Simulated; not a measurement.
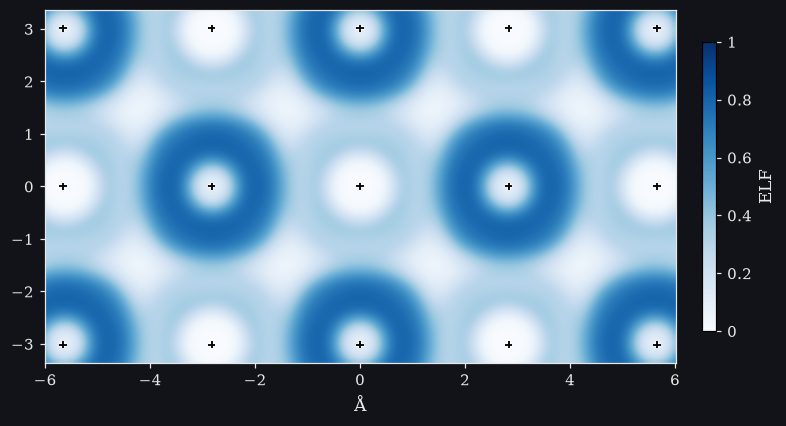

The electron localisation function on a plane through atoms (crosses mark nuclei in the plane).

Level of theory: DFT r2SCAN, scalar-relativistic, plane waves, PAW.

Candidates:
A. SiC, a = 3.08 Å, b = 3.08 Å, c = 5.05 Å, α = 90.00°, β = 90.00°, γ = 120.00°. Space group P6₃mc; not relaxed (largest force 0.8 eV/Å).
B. SnSe, a = 4.26 Å, b = 4.26 Å, c = 5.66 Å, α = 90.00°, β = 90.00°, γ = 90.00°. Space group I4/mmm; changed on purpose from its base cell (strain -0.0600 x Voigt [1, 0, 0, 0, 0, 0], atoms carried along); computed pressure about 4 GPa in this cell.
C. Cu, a = 2.90 Å, b = 2.90 Å, c = 2.74 Å, α = 90.00°, β = 90.00°, γ = 90.00°. Space group I4/mmm; a cell that goes back to a database of computed crystals (as listed there, or changed since), not necessarily the ambient phase; computed without spin polarisation.

Which candidate gave the map?

Candidate B: SnSe on the (11̄0) plane of the conventional cell, which holds Sn and Se. Sn–Se (2.83 Å): the ELF is about 0.45 at the midpoint and 0.30 at its lowest between the atoms. Sn–Se (3.01 Å): the ELF is about 0.40 at the midpoint and 0.30 at its lowest between the atoms.

Timing: 3 timed runs behind this (r2SCAN single point; inputs of 2 to 4 atoms) took 6.7 to 17 s of wall time each, on one thread of Intel Xeon Platinum 8259CL (Skylake/Cascade Lake) or Intel Xeon Platinum 8488C (Sapphire Rapids). The hosts were shared, so the times are rough. The program was a development build.
